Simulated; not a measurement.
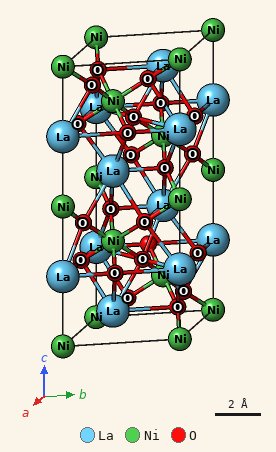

Starting structure of a crystal of LaNiO3 (set up in R-3c). The picture is a ball-and-stick view of the conventional cell (3 times the calculation's cell), seen slightly off an axis. Lengths and directions refer to the drawn axes.

These are results of DFT PBEsol, scalar-relativistic, plane waves, PAW, not measurements.

The input:
```yaml
crystal:
  lattice:
    - [2.72728549, 1.57459901, 4.36382381]
    - [-2.72728549, 1.57459901, 4.36382381]
    - [0.0, -3.14919802, 4.36382381]
  atoms:
    - { symbol: La, position: [0.25, 0.25, 0.25] }
    - { symbol: La, position: [0.75, 0.75, 0.75] }
    - { symbol: Ni, position: [1.0, 0.0, 0.0], spin: 0.34 }
    - { symbol: Ni, position: [0.5, 0.5, 0.5], spin: 0.34 }
    - { symbol: O, position: [0.80371717, 0.25, 0.69628283] }
    - { symbol: O, position: [0.25, 0.69628283, 0.80371717] }
    - { symbol: O, position: [0.69628283, 0.80371717, 0.25] }
    - { symbol: O, position: [0.19628283, 0.75, 0.30371717] }
    - { symbol: O, position: [0.30371717, 0.19628283, 0.75] }
    - { symbol: O, position: [0.75, 0.30371717, 0.19628283] }
basis:
  ecutwfc: 420
kpoints:
  mp_grid: { grid: [12, 12, 12] }
hamiltonian:
  xc: pbesol
scf:
  occupations: { method: gaussian, width: 0.1 }
output:
  forces: true
  stress: true
  eigenvalues: true
  populations: true
magnetization:
  spin_polarized: true
relax:
  adjacent_minimum: "off"
  f_tol: 0.005
  max_steps: 80
  cell: { stress_tol: 0.05 }
```

Launched with:
```bash
dft run input.yaml --threads 8 --pin off --max-ram 20480MiB --backend cpu --events-out ev --progress --plain --runs-dir out
```

Q: Predict the outcome.

A: The largest moves relative to the cell, 0.029 Å, are those of O5, O6, O7, O8, O9 and O10. O7 goes along +a. Ni and La stay in place. The drawn cell changes as follows: a = b 5.455 → 5.409 Å (−0.8 %), c 13.091 → 12.944 Å (−1.1 %); the volume changes by −2.8 %. Near-neighbour distances that change, for instance: La1–O5 3.020 → 2.966 Å, La1–Ni3 3.273 → 3.236 Å, La1–O10 2.707 → 2.676 Å, La1–Ni3 (another image) 3.333 → 3.304 Å. The space group stays R-3c (No. 167). The energy falls by 51.4 meV per cell of the calculation in 5 accepted moves (7 points after the start). The largest force component goes from 0.029 to under 0.0001 eV/Å. Pressure: −4.79 GPa at the start and 0.01 GPa at the end. At 2 points the geometry stayed and the basis and grid were re-selected for the new cell (energy shift of 12.0 meV per cell of the calculation at most each time). The program noted that the starting moments weren't kept.

Step by step:

```json
{"step": "0", "E − E(0), meV/atom": "0.00", "largest force component, eV/Å": "0.0287", "pressure, GPa": "-4.79", "volume, Å³/atom": "11.244", "note": ""}
{"step": "1", "E − E(0), meV/atom": "-5.09", "largest force component, eV/Å": "0.0804", "pressure, GPa": "-0.34", "volume, Å³/atom": "10.995", "note": ""}
{"step": "2", "E − E(0), meV/atom": "-5.60", "largest force component, eV/Å": "0.0663", "pressure, GPa": "-0.19", "volume, Å³/atom": "10.980", "note": ""}
{"step": "3", "E − E(0), meV/atom": "-6.29", "largest force component, eV/Å": "0.0130", "pressure, GPa": "0.00", "volume, Å³/atom": "10.947", "note": ""}
{"step": "4", "E − E(0), meV/atom": "-6.32", "largest force component, eV/Å": "0.0005", "pressure, GPa": "0.00", "volume, Å³/atom": "10.942", "note": ""}
{"step": "5", "E − E(0), meV/atom": "-5.12", "largest force component, eV/Å": "0.0007", "pressure, GPa": "-0.19", "volume, Å³/atom": "10.942", "note": "same geometry, new basis"}
{"step": "6", "E − E(0), meV/atom": "-5.18", "largest force component, eV/Å": "0.0000", "pressure, GPa": "0.01", "volume, Å³/atom": "10.931", "note": ""}
{"step": "7", "E − E(0), meV/atom": "-5.14", "largest force component, eV/Å": "0.0000", "pressure, GPa": "0.01", "volume, Å³/atom": "10.931", "note": "same geometry, new basis"}
```

The end point in the same view:

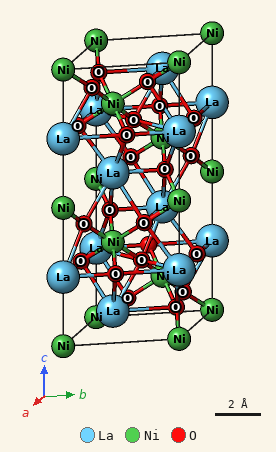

Timing: the PBEsol cell relaxation behind this (10 atoms in its input) needed 9.2 min of wall time on 8 threads of Arm Neoverse N1, with a peak memory of 2 GiB. The host was shared, so the time is rough. The program was a development build.
